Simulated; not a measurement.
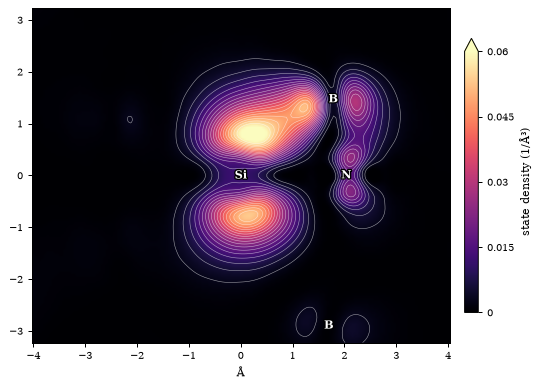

*Interstitial Si in BN (64-site supercell, relaxed). Density of the Kohn–Sham states between +0.26 and +0.69 eV from the Fermi level (set midway between the highest filled and lowest empty level), scaled to one electron: a map on a plane through the defect site (centre) and two of its neighbours; periodic copies of the defect may show near the edges.*

Host space group Fmm2; k mesh 2×2×2, Gaussian smearing of 0.05 eV; spin-polarised. The Si atom has relaxed 0.4 Å away from where it was put; distances are from its end position. The host cell comes from a database of computed structures, not from a measurement. Periodic copies of the defect are only 8.2 Å apart, so its states may overlap. The defect started at one place with small seeded moments; other sites and spin states weren't tried.

All numbers below come from DFT PBE, scalar-relativistic, plane waves, PAW.

In a PAW calculation such maps are meaningful between the atoms, not at the nuclei.

### Is this a localised defect state, and where does it sit?

The summed density of these states is localised: about 80 % of it stands above the even share that like atoms far from the site hold, and about 55 % lies on the five atoms within 2.4 Å of the site, out of 65. The largest shares are on the Si atom at the site (45 %) and one N atom 2.0 Å from the site (under 10 %). Shares are sums over atomic cells sized by the Bader volumes. Projected on a minimal set of atomic orbitals, a measure other than the cells, its character is Si 3p (50 %), B 2p (30 %) and N 2p (20 %). The window holds 2 spin-orbitals, empty, all of one spin. The perfect supercell's gap on this k mesh is 3.8 eV (semilocal functionals narrow gaps, and a coarse mesh can miss the band edges).

Time and hardware: 4 timed runs behind this (inputs of 64 to 65 atoms) needed 15 s to 9.6 min of wall time each, on 4 threads of Arm Neoverse N1. Launch command: `dft run input.yaml --threads 4 --pin off --max-ram 10240MiB --backend cpu --events-out ev --progress --plain --runs-dir out`. The machines were shared, so the times are rough. The program was a development build.
